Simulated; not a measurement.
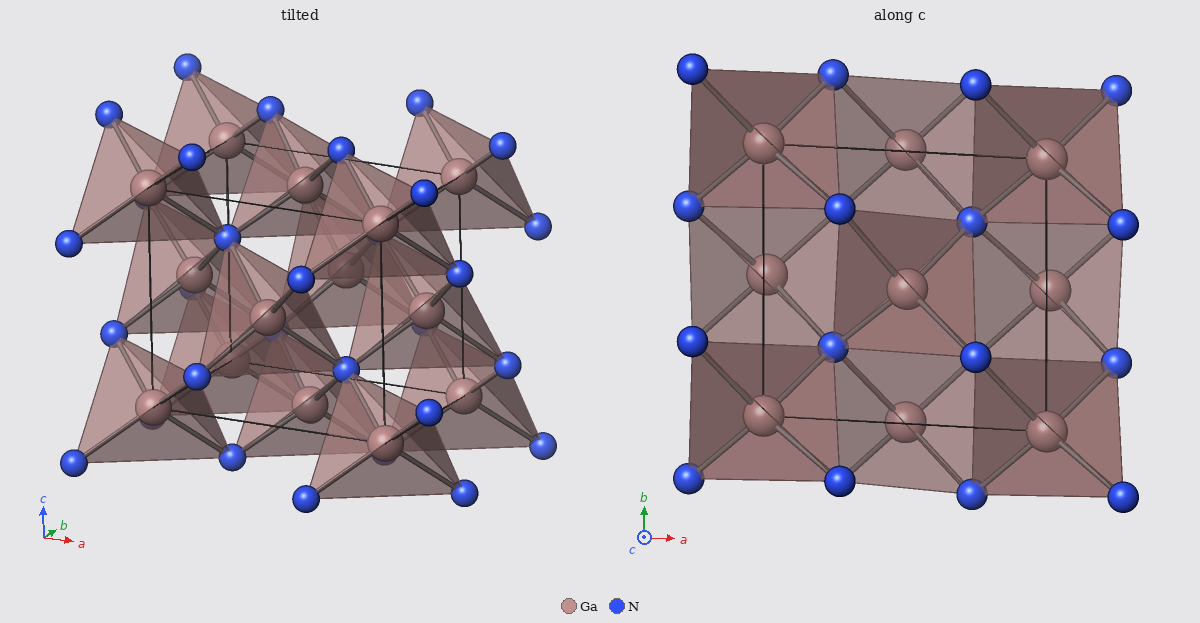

Crystal structure, polyhedral style, seen slightly off an axis and along the c axis. The unit cell is drawn as a box. Some neighbours outside the box are added.

GaN, a = 4.70 Å, b = 4.51 Å, c = 4.27 Å, α = 93.87°, β = 93.65°, γ = 92.93°.

Level of theory and settings: DFT PBE, scalar-relativistic, plane waves, PAW, a kinetic-energy cutoff of 420 eV, the zone sampled with 6×6×6 points, Gaussian smearing of 0.05 eV, no spin polarisation.

> Predict the gap.

A semiconductor at this level, with a gap of 1.28 eV on the k-mesh (the true edges may lie between mesh points, so the gap can be somewhat smaller).

> How far is the cell from zero pressure?

The computed pressure is 12.2 GPa (compressed: it would expand). The stress isn't hydrostatic: its largest component is 16.9 GPa in size.

The model was built from a structure listed in the Materials Project. The cell was then strained or its atoms displaced on purpose. It was run through an electronic-structure code as a DFT input.

At this level of theory the cell isn't at rest (compressed, at 12 GPa and force components up to 2.6 eV/Å), so its distances can differ from those at equilibrium, the more so the softer the solid.

The PBE single point behind this (8 atoms in its input) took 18 s (wall time) on one thread of Intel Xeon 6975P-C (Granite Rapids), with a peak memory of 0.6 GiB. Launch command: `dft run input.yaml --threads 1 --pin off --max-ram 2560MiB --backend cpu --events-out ev --progress --plain --runs-dir out`. The host was shared with other jobs. The program was a development build.
